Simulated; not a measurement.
# Single-point calculation of ZrSiTe

The run: single-point calculation of ZrSiTe (P4/nmm, 6 atoms in the cell). Method and program: DFT PBE+D3(BJ), scalar-relativistic, plane waves, PAW, no spin polarisation.

The structure derives from an entry of the Crystallography Open Database. Figures and captions count atoms from 1; the log counts them from 0 in places.

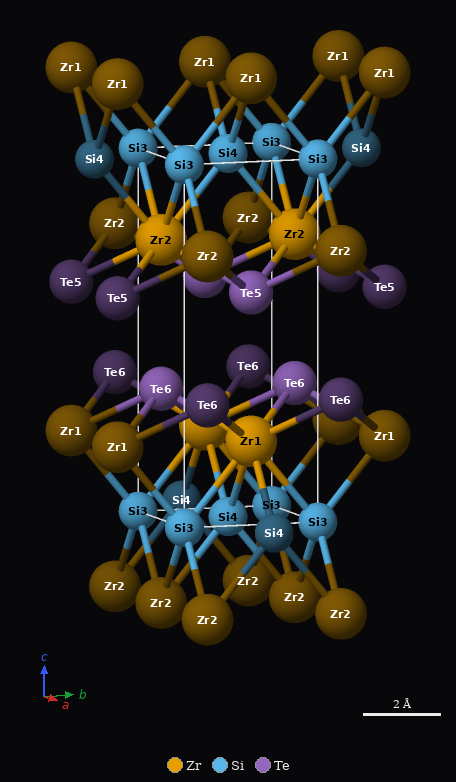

Fig. 1: The input geometry (ball-and-stick view of the cell of the calculation, seen slightly off an axis; neighbours outside the cell are drawn fainter; atoms are numbered from 1 in the order of the input).

**Key numbers**

```json
{"quantity": "outcome", "value": "converged"}
{"quantity": "space group (tolerance 0.01 Å)", "value": "P4/nmm (129)"}
{"quantity": "electrons treated", "value": "64"}
{"quantity": "free energy", "value": "−23606.9547 eV"}
{"quantity": "Fermi energy", "value": "12.355 eV"}
{"quantity": "gap on the k-point mesh", "value": "none (metallic)"}
{"quantity": "pressure", "value": "−2.75 GPa"}
{"quantity": "largest force (length of the vector)", "value": "1.177 eV/Å"}
{"quantity": "hardware", "value": "4 threads of Arm Neoverse V1, 24 GiB of memory available, shared host"}
{"quantity": "wall time", "value": "2.1 s (CPU time 7.8 s)"}
{"quantity": "peak memory", "value": "0.5 GiB"}
```

**The input**
```yaml
crystal:
  lattice:
    - [3.69, 0.0, 0.0]
    - [0.0, 3.69, 0.0]
    - [0.0, 0.0, 9.56]
  atoms:
    - { symbol: Zr, position: [0.0, 0.5, 0.23] }
    - { symbol: Zr, position: [0.5, 0.0, 0.77] }
    - { symbol: Si, position: [0.0, 0.0, 0.0] }
    - { symbol: Si, position: [0.5, 0.5, 0.0] }
    - { symbol: Te, position: [0.0, 0.5, 0.64] }
    - { symbol: Te, position: [0.5, 0.0, 0.36] }
basis:
  ecutwfc: 420
kpoints:
  mp_grid: { grid: [6, 6, 2] }
hamiltonian:
  xc: pbe
  dispersion: d3bj
scf:
  occupations: { method: gaussian, width: 0.1 }
output:
  forces: true
  stress: true
  eigenvalues: true
```

Command:
```bash
dft run input.yaml --threads 4 --pin off --max-ram 10240MiB --backend cpu --events-out ev --progress --plain --runs-dir out
```

**The program's output**
```
Engine: dft, aarch64-unknown-linux-gnu
Pseudopotentials: kind: paw
Pseudopotential: Zr, paw, valence charge 12, recommended cutoff 420 eV (normal), Zr.paw
Pseudopotential: Si, paw, valence charge 4, recommended cutoff 420 eV (normal), Si.paw
Pseudopotential: Te, paw, valence charge 16, recommended cutoff 420 eV (normal), Te.paw
Functional definition: PBE
  parameter kappa = 0.804
  parameter beta = 0.06672455060314922
  exchange = pbe_x(kappa = kappa, mu = beta*pi^2/3)
  correlation = pbe_c(beta = beta)
Crystal: 6 atoms, lattice volume = 130.170 Å³
Basis set: ecut = 420 eV, 2511 PW (Γ), exchange–correlation on 50×50×128 points (8 copies of the dense FFT grid, shifted against one another)
Bands: 39, of which v1, the nominal top of the filled ones, is band 32 counted from 1 (31 counted from 0)
Symmetry: 16 space group operations
Space group: P4/nmm (ITA 129), of the structure as read, at distance tolerance 5.1e-5 Å
k-points: 20 of 72
Non-local potential: Zr, projectors of the file, l = 0: 3, l = 1: 2, l = 2: 2, l = 3: 2
Non-local potential: Si, projectors of the file, l = 0: 2, l = 1: 2, l = 2: 2
Non-local potential: Te, projectors of the file, l = 0: 2, l = 1: 2, l = 2: 2, l = 3: 2
PAW form: soft (Blöchl's): semilocal exchange-correlation on the pseudo side does not see the compensation charge
PAW one-centre angular grid: Zr, 590 points (default); XC on 64 Gauss nodes
PAW one-centre angular grid: Si, 110 points (default); XC on 64 Gauss nodes
PAW one-centre angular grid: Te, 590 points (default); XC on 64 Gauss nodes
Initial density: superposition of atomic densities (neutral atoms: chi_scale 0, normalization atom), corrected by the library's trained network
Initial wavefunctions: pseudopotential atomic-orbital guess
Functional: x = pbe(κ = 0.804, μ = 0.2195149727645171), c = pbe(β = 0.06672455060314922)
SCF iter   1: F=—  HF=-23606.950317 eV  |F-HF|=—  |Δ(HF+E_count)|=         —  Δρ=3.33e-3  dr2=8.00e-3  ethr=1.77e-3  ⟨swp⟩=7.2  Hψ=3439  notcnv=0
preconditioner: auto → Kerker (q_TF=auto, 2.424 Å⁻¹)  [metal: Δε(μ)=0.006 eV  Ē_g=6.825 eV  σ=0.100 eV  W_gap=0.03  n_scr=30 (ndim 8)  ℏωp=17.2 eV  f_vac=0.000  D(μ)=2.48/eV (n_scr^D=16)]
SCF iter   2: F=—  HF=-23606.952526 eV  |F-HF|=—  |Δ(HF+E_count)|=   2.21e-3  Δρ=1.96e-3  dr2=2.50e-3  ethr=1.25e-5  ⟨swp⟩=2.0  Hψ=1576  notcnv=0
SCF iter   3: F=—  HF=-23606.954681 eV  |F-HF|=—  |Δ(HF+E_count)|=   2.16e-3  Δρ=3.73e-4  dr2=2.73e-4  ethr=3.91e-6  ⟨swp⟩=2.0  Hψ=1050  notcnv=0
SCF iter   4: F=—  HF=-23606.954690 eV  |F-HF|=—  |Δ(HF+E_count)|=   9.21e-6  Δρ=1.31e-4  dr2=5.24e-5  ethr=4.26e-7  ⟨swp⟩=2.1  Hψ=1052  notcnv=0
SCF iter   5: F=—  HF=-23606.954703 eV  |F-HF|=—  |Δ(HF+E_count)|=   1.29e-5  Δρ=3.64e-5  dr2=4.69e-6  ethr=8.18e-8  ⟨swp⟩=2.0  Hψ=1347  notcnv=0
SCF iter   6: F=—  HF=-23606.954703 eV  |F-HF|=—  |Δ(HF+E_count)|=   2.18e-7  Δρ=1.79e-5  dr2=1.25e-6  ethr=7.33e-9  ⟨swp⟩=2.0  Hψ=1344  notcnv=0
SCF iter   7: F=—  HF=-23606.954702 eV  |F-HF|=—  |Δ(HF+E_count)|=   4.07e-7  Δρ=4.90e-6  dr2=1.08e-7  ethr=1.95e-9  ⟨swp⟩=2.0  Hψ=1335  notcnv=0
SCF iter   8: F=-23606.954702 eV  HF=-23606.954702 eV  |F-HF|=5.73e-9  |Δ(HF+E_count)|=   3.81e-9  Δρ=1.35e-6  dr2=8.46e-9  ethr=1.56e-10  ⟨swp⟩=8.8  Hψ=3047  notcnv=0
SCF 1 converged in 8 iterations: F = -23606.954702 eV  dr2 = 8.46e-9
  greatest PAW one-centre occupation: 0.998 electrons in one spin orbital (limit 2), on the Te atom at site 5 (counted from 0), in its partial waves of l = 2
```

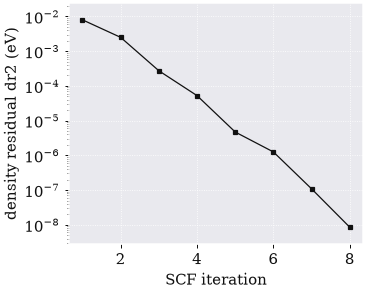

Fig. 2: Convergence of the self-consistent field: density residual dr2 against the SCF iteration. The residual falls at every step.

```
SCF converged after 8 iterations
Free energy (F): -23606.954702 eV
Harris-Foulkes:  -23606.954702 eV  (|F-HF|=5.73e-9)
Internal energy: -23606.942349 eV  (E = F + TS)
E sigma→0 (E₀):  -23606.948526 eV
Entropy (-TS):   -0.012353 eV (-2.059 meV/atom)
Fermi energy:    12.355186 eV
--- Per-component energies (eV) ---
  E_band       = -607.340044
  E_kinetic    = 1112.560174
  E_local      = -4196.888133  (includes V_loc(G=0)·N_el)
  E_nonlocal   = -410.032597
  E_hartree    = 2251.468523
  E_xc         = -686.222068
  E_vxc        = -689.247856  (∫ρ·V_xc dr)
  E_paw        = -16258.799633  (= ΣΔE_a)
  E_vpaw       = -926.665852  (= ΣTr[D̂ρ^β])
  E_aug_tail   = -0.000292  (compensation charges beyond the density's cutoff)
  E_ewald      = -5416.032917
  E_disp       = -2.995408  (pairwise vdW)
  E_smearing   = -0.012353  (= −TS)
  E_closure    = -0.000000  (closes the sum)
  Σ components = -23606.954702   (vs F -23606.954702, Δ=0.00e0)
--- Forces (eV/Å), atoms counted from 1 ---
  atom   1  Zr     0.00000000     0.00000000    -1.17667808
  atom   2  Zr     0.00000000     0.00000000     1.17667808
  atom   3  Si     0.00000000     0.00000000    -0.00000000
  atom   4  Si     0.00000000     0.00000000    -0.00000000
  atom   5  Te     0.00000000     0.00000000    -0.33321159
  atom   6  Te     0.00000000     0.00000000     0.33321159
  max |Σ_I F_I| component: 0.00e0 eV/Å
--- Stress (GPa, compression-positive) ---
       -1.400975       0.000000       0.000000
        0.000000      -1.400975       0.000000
        0.000000       0.000000      -5.449909
  P = ⅓ Tr σ = -2.7506 GPa (-27.506 kbar)
--- Band table (eV; the first three rows and the last of 20) ---
  k-point 0: bands = ["-36.8543", "-36.8541", "-24.6046", "-24.6022", "-24.5948", "-24.5928", "-24.5856", "-24.5856", "-24.5798", "-24.5797", "-24.5797", "-24.5776", "-14.9707", "-14.9570", "-14.8509", "-14.8509", "-14.8499", "-14.8499", "-0.5448", "0.4884", "1.4966", "7.3666", "7.9741", "9.3683", "9.7978", "9.7978", "10.4424", "10.7210", "10.7210", "11.0173", "11.1290", "11.1290", "13.0223", "13.4765", "13.9743", "14.0600", "14.3903", "14.3903", "14.8497"]
  k-point 1: bands = ["-36.8543", "-36.8541", "-24.6046", "-24.6022", "-24.5948", "-24.5928", "-24.5856", "-24.5856", "-24.5799", "-24.5797", "-24.5797", "-24.5776", "-14.9684", "-14.9594", "-14.8507", "-14.8507", "-14.8501", "-14.8501", "-0.4560", "0.2515", "1.7022", "6.6317", "9.3807", "9.7726", "9.8339", "9.9135", "9.9135", "10.3543", "10.3543", "10.4047", "11.4550", "11.4550", "13.1263", "13.5745", "13.6935", "13.9799", "14.0540", "14.2294", "14.2294"]
  k-point 2: bands = ["-36.8521", "-36.8520", "-24.6059", "-24.6037", "-24.5925", "-24.5908", "-24.5856", "-24.5849", "-24.5805", "-24.5797", "-24.5786", "-24.5766", "-14.9644", "-14.9529", "-14.8930", "-14.8925", "-14.8458", "-14.8449", "-0.2937", "0.6710", "1.7389", "7.6498", "7.6687", "7.7956", "9.5590", "9.6040", "10.0439", "10.5787", "10.7864", "10.9498", "11.1237", "11.4806", "13.2995", "13.6149", "13.7527", "14.0213", "14.2132", "14.8500", "15.2057"]
  k-point 19: bands = ["-36.8375", "-36.8375", "-24.6093", "-24.6093", "-24.5901", "-24.5901", "-24.5822", "-24.5822", "-24.5751", "-24.5751", "-24.5715", "-24.5715", "-14.9833", "-14.9833", "-14.9814", "-14.9814", "-14.9169", "-14.9169", "1.4068", "1.4068", "5.4312", "5.4312", "7.0117", "7.0117", "7.2604", "7.2604", "8.3770", "8.3770", "9.6503", "9.6503", "10.6090", "10.6090", "13.1555", "13.1555", "15.4438", "15.4438", "15.8415", "15.8415", "16.0647"]
```

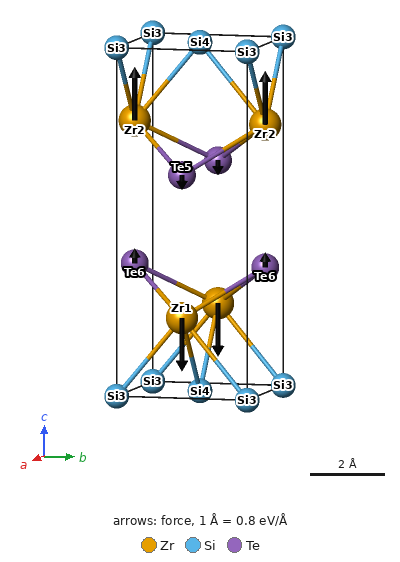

Fig. 3: Forces on the atoms as black arrows (ball-and-stick view of the cell of the calculation, seen slightly off an axis; atoms are numbered from 1 in the order of the input). The largest act on Zr1, Zr2 (1.18 eV/Å). The geometry is not a stationary point of this energy.

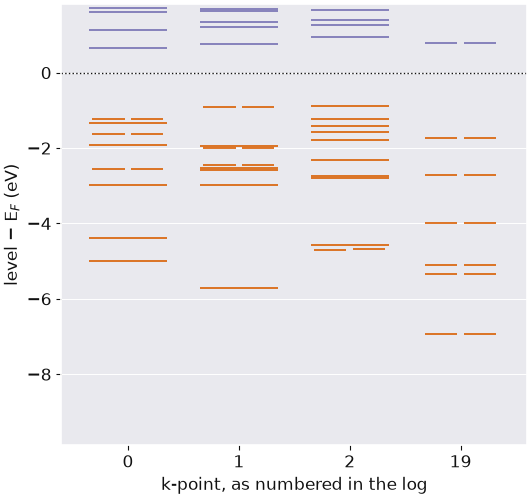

Fig. 4: Kohn–Sham levels near the Fermi level (dotted) at the few k-points that the log prints; levels within 0.02 eV of each other stand side by side. The system is metallic on the full mesh.
